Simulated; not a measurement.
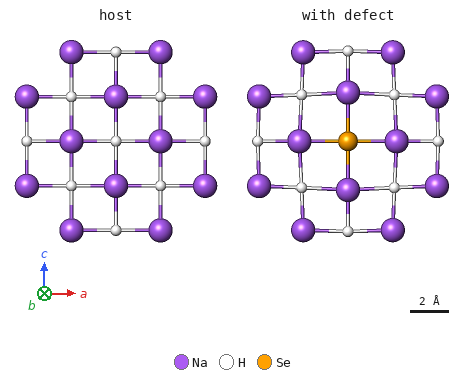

Left: perfect NaH. Right: the same region with one point defect, after relaxing the atoms in a supercell of 54 sites. A ball-and-stick model of the atoms within 5.4 Å of one point, in a slice 4.2 Å thick across the line of sight, seen along the b axis.

Level of theory: DFT, PBE, plane-wave PAW, default files, scalar-relativistic. Set-up: plane-wave cutoff 420 eV; k-point mesh 3 × 3 × 3; occupations fermi dirac; smearing width 0.01 eV; no spin polarisation. A uniform background neutralises the charged cell. The axes drawn are those of the host's conventional cell.

Question: Which defect is it?

Answer: A hydrogen atom is replaced by selenium.

The charge state of the cell is −1.

Question: What does the relaxation do around it?

Answer: In the host the H atom has 6 Na at 2.39 Å; the Se atom ends with 6 Na at 2.61 Å. Of the host's atoms, a sodium atom moves furthest from its site, by 0.22 Å. Relaxing the atoms from the host's sites lowers the energy by 1.36 eV.

Limits of the set-up: the cell is charged, on a uniform background, and energies carry no finite-size correction.

The run behind this (54 atoms in its input) took 3.5 min of wall time on one thread of Arm Neoverse V2. Command: `dft run input.yaml --threads 1 --pin off --max-ram 3072MiB --backend cpu --events-out ev --progress --plain --runs-dir out`. The machine was shared, so the time is rough. The program was a development build.
